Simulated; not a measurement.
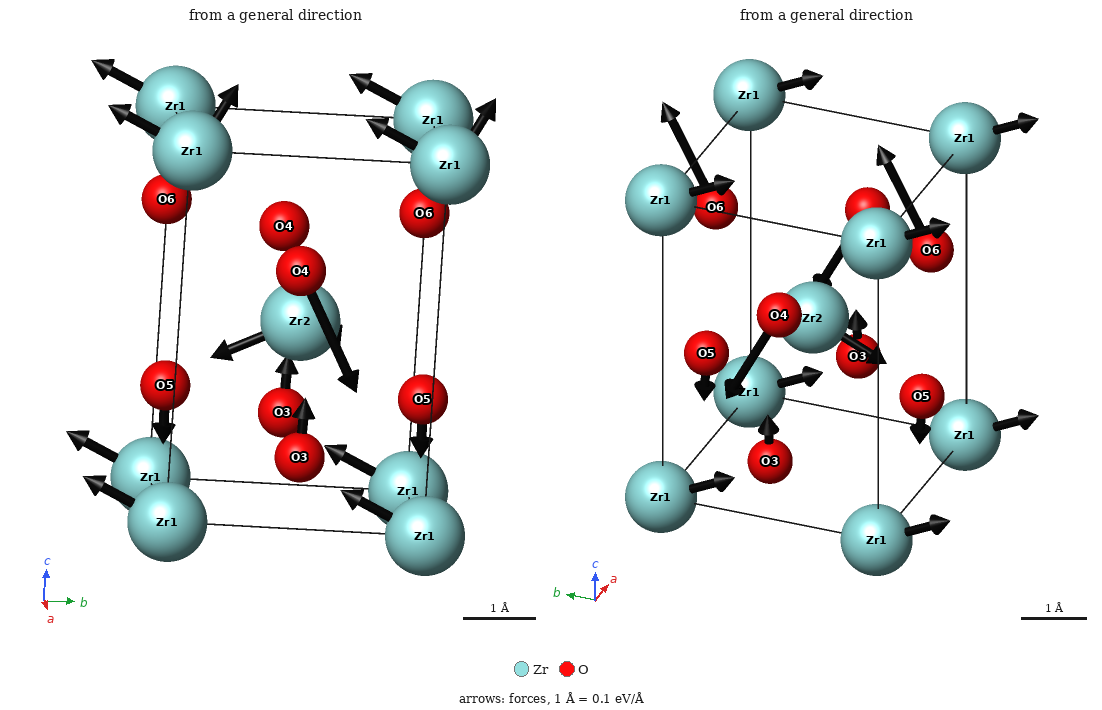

Structure drawing (spheres-only), viewed from two general directions. One simulation cell is framed, with atoms on its boundary repeated. The arrows are the computed forces on the atoms.

System: ZrO$_{2}$. Computed with an electronic-structure code, DFT PBE, scalar-relativistic, plane waves, PAW. Settings: an energy cutoff of 420 eV, 6×6×4 k-mesh, Gaussian smearing of 0.05 eV, no spin polarisation.

### Could this be the end point of a relaxation?

No. The atoms still feel forces of up to about 0.16 eV/Å, above a usual threshold of 0.01 to 0.03 eV/Å.

### On which atom is the force largest?

O4 and O6, about 0.16 eV/Å.

### What is the mean force per element?

Mean magnitudes: about Zr 0.084 eV/Å, O 0.11 eV/Å.

Provenance: a structure as deposited in the Crystallography Open Database. The cell was then strained or its atoms displaced on purpose. It was run through an electronic-structure code as a DFT input.

A run of the PBE single point behind this (6 atoms in its input) took 2.9 s on 2 threads of Intel Xeon Platinum 8488C (Sapphire Rapids), with a peak memory of 0.4 GiB. The host was shared, so the time is rough. The program was a development build.
